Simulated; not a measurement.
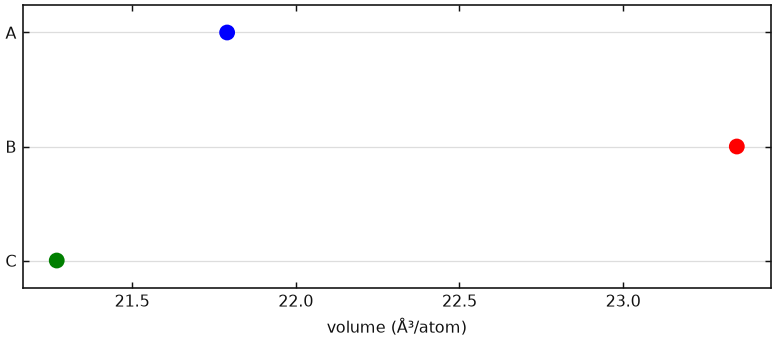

Plotted: volume by functional for NiTe₂, space group P-3m1 (No. 164). The labels are replaced by letters. In alphabetical order the cases are: LDA; PBE; PBE+D3(BJ).

The given structure:
```cif
data_structure
_symmetry_space_group_name_H-M 'P 1'
_symmetry_Int_Tables_number 1
_cell_length_a 3.8610
_cell_length_b 3.8610
_cell_length_c 5.2970
_cell_angle_alpha 90.000
_cell_angle_beta 90.000
_cell_angle_gamma 120.000
_cell_volume 68.38
loop_
_atom_site_label
_atom_site_type_symbol
_atom_site_fract_x
_atom_site_fract_y
_atom_site_fract_z
_atom_site_occupancy
Ni1 Ni 0.00000 0.00000 0.00000 1
Te1 Te 0.33333 0.66667 0.25000 1
Te2 Te 0.66667 0.33333 0.75000 1
```

Computed with an electronic-structure code: volume and cell lengths of one structure relaxed by several density functionals; plane waves with PAW datasets, Γ-centred k mesh. All runs: no spin polarisation.

- occupations: Gaussian
- smearing width: 0.1 eV

The space group named is that of the starting cell.

Which letter stands for which functional?

Answer. A: PBE+D3(BJ) (21.8 Å³/atom); B: PBE (23.3 Å³/atom); C: LDA (21.3 Å³/atom).

Limits of the calculation: no spin polarisation, a magnetic state may lie lower.

Wall times with 3 atoms in the input, where recorded: LDA cell relaxation, 81 s; PBE cell relaxation, 96 s; PBE+D3(BJ) cell relaxation, 1.8 min. They ran on one thread of Arm Neoverse V1. Each time covers all that its run computed. The hosts were shared with other jobs. The program was a development build.
